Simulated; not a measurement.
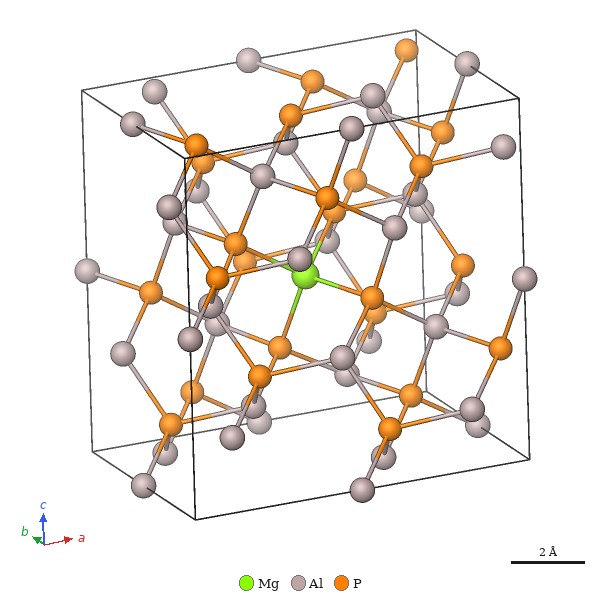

Ball-and-stick representation of a periodic structure, projected slightly off an axis. Atoms at the boundary of the supercell (the box) are drawn once for each face, edge or corner they touch. The host is AlP, in a cell of 48 sites, and the cell carries a charge of -1.

### Identify the point defect.

Magnesium on an aluminium site (a substitutional impurity). It is bonded to four P in a tetrahedral arrangement at about 2.5 Å.

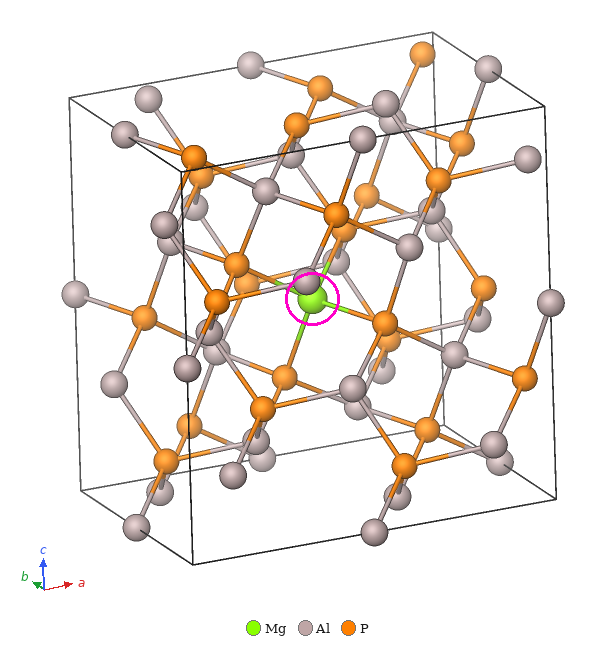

The same cell with a ring at the defect's site.

The atoms were relaxed in the host's cell with DFT PBE, scalar-relativistic, plane waves, PAW.

Time and hardware: a run of the PBE relaxation behind this needed 51 s of wall time on 4 threads of Arm Neoverse V1. Shared machine; development build.
